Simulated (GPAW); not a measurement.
System: tetragonally strained zincblende GaP, space group I-4m2, 2 atoms in the primitive cell.

```cif
data_structure
_symmetry_space_group_name_H-M 'P 1'
_symmetry_Int_Tables_number 1
_cell_length_a 3.8195
_cell_length_b 3.8195
_cell_length_c 3.9312
_cell_angle_alpha 59.028
_cell_angle_beta 59.028
_cell_angle_gamma 61.944
_cell_volume 40.48
loop_
_atom_site_label
_atom_site_type_symbol
_atom_site_fract_x
_atom_site_fract_y
_atom_site_fract_z
_atom_site_occupancy
Ga1 Ga 0.00000 0.00000 0.00000 1
P1 P 0.75000 0.75000 0.75000 1
```

Level of theory: PBEsol, PAW data sets generated in the run's folder for this functional, no spin polarisation, no spin-orbit coupling, 8×8×8 k mesh, 600 eV cutoff, Fermi-Dirac smearing of 0.05 eV; code GPAW.

What will the band structure look like? The path is Γ–X–Y–Σ–Γ–Z–Σ1–N–P–Y1–Z|X–P.

The material is gapped. The gap along this path is 0.95 eV and indirect, from the valence-band top at Γ to the conduction-band bottom between Γ and Z; the smallest direct gap is 1.58 eV, at Γ. The top valence level at Γ is a single band, not degenerate (spin aside). The direct gaps are 1.58 eV at Γ, 4.19 eV at X and 4.23 eV at Z.

The cell is under a strain of +2 % (tetragonal). LDA, GGA and most meta-GGA functionals understate gaps. The potentials hold the d shell of Ga in the core, which widens gaps. In reduced coordinates of the cell that was run, X is (0, 0.5, 0.5), Y is (0.282, 0.5, 0.782), Σ is (0.391, 0.391, 0.782), Z is (−0.5, −0.5, 0), Σ1 is (−0.391, −0.391, 0.218), N is (0, 0, 0.5), P is (−0.25, 0.25, 0.5) and Y1 is (−0.5, −0.282, 0.218).

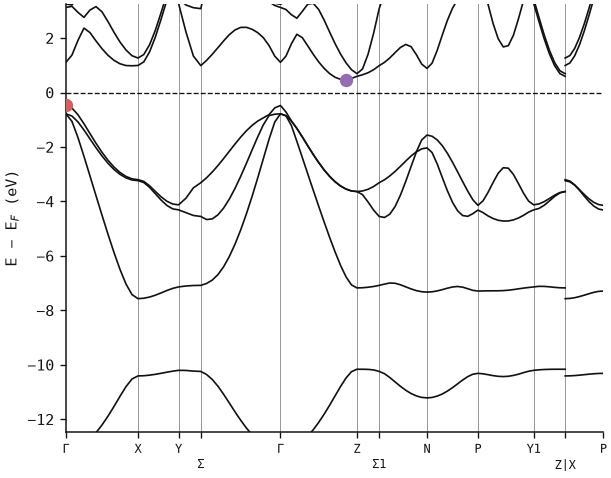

Band structure. Energies are counted from the Fermi level.

Run time: the PBEsol band structure behind this (2 atoms in its input) took 88 s of wall time on one thread of Intel Xeon at 2.5 GHz (Skylake/Cascade Lake). The host was shared, so the time is rough.
